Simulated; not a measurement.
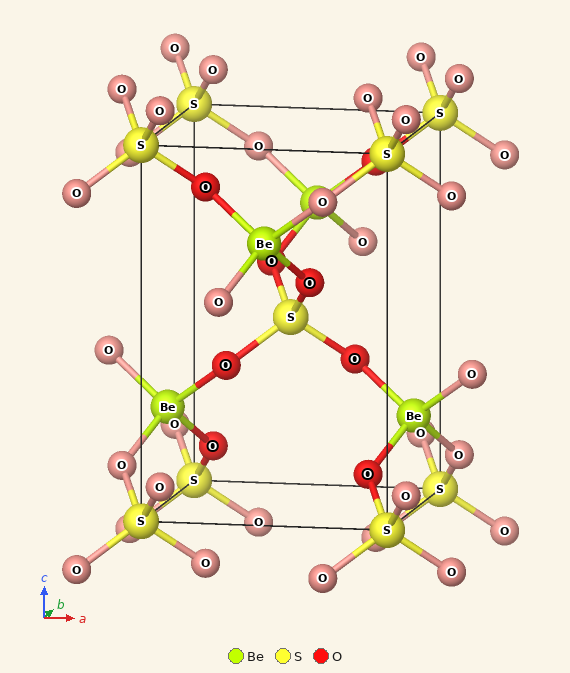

Shown here is a ball-and-stick view of the crystal, taken slightly off an axis. The edges of the conventional unit cell are marked. Atoms just outside the outline that bond to atoms inside are added, in fainter colours.

BeSO4, space group I-4 (No. 82), a = 4.604 Å, b = 4.604 Å, c = 6.978 Å, α = 90.00°, β = 90.00°, γ = 90.00°. The cell started as a structure as deposited in the Crystallography Open Database. Earlier steps of the study may have refined or changed the cell and positions. It was run through an electronic-structure code as a DFT input.

This one geometry was computed with an electronic-structure code (DFT, plane waves, PAW) at three levels of theory: LDA, r2SCAN and PBE.

**Which level gives the highest pressure at this volume, and what does that say about its equilibrium volume?**

Highest: PBE (0.0 GPa), which points to the largest equilibrium volume. Lowest, with the smallest volume: LDA (-7.1 GPa). Levels within 0.5 GPa of each other can't be told apart.

**How does the band gap change with the level of theory?**

LDA: a gap of 6.67 eV, indirect; PBE: a gap of 6.90 eV, indirect; r2SCAN: a gap of 7.58 eV, indirect.

**Collect the results in a table.**

| level | cutoff (eV) | k-mesh of the run's cell | gap (eV) | pressure (GPa) |
| --- | --- | --- | --- | --- |
| LDA | 420 | 8×8×8 | 6.67 | -7.1 |
| r2SCAN | 500 | 8×8×8 | 7.58 | -5.1 |
| PBE | 420 | 8×8×8 | 6.90 | 0.0 |

Gaps are taken on the k-mesh or band path of each run.

Wall time of the runs with 6 atoms in the input: PBE single point, 2.4 min; LDA single point, 2.4 min; r2SCAN single point, 3.4 min. They ran on one thread of Arm Neoverse V2. Launch command: `dft run input.yaml --threads 1 --pin off --max-ram 2560MiB --backend cpu --events-out ev --progress --plain --runs-dir out`. The times give a sense of scale, and aren't a controlled comparison. The hosts were shared, and the program was a development build.
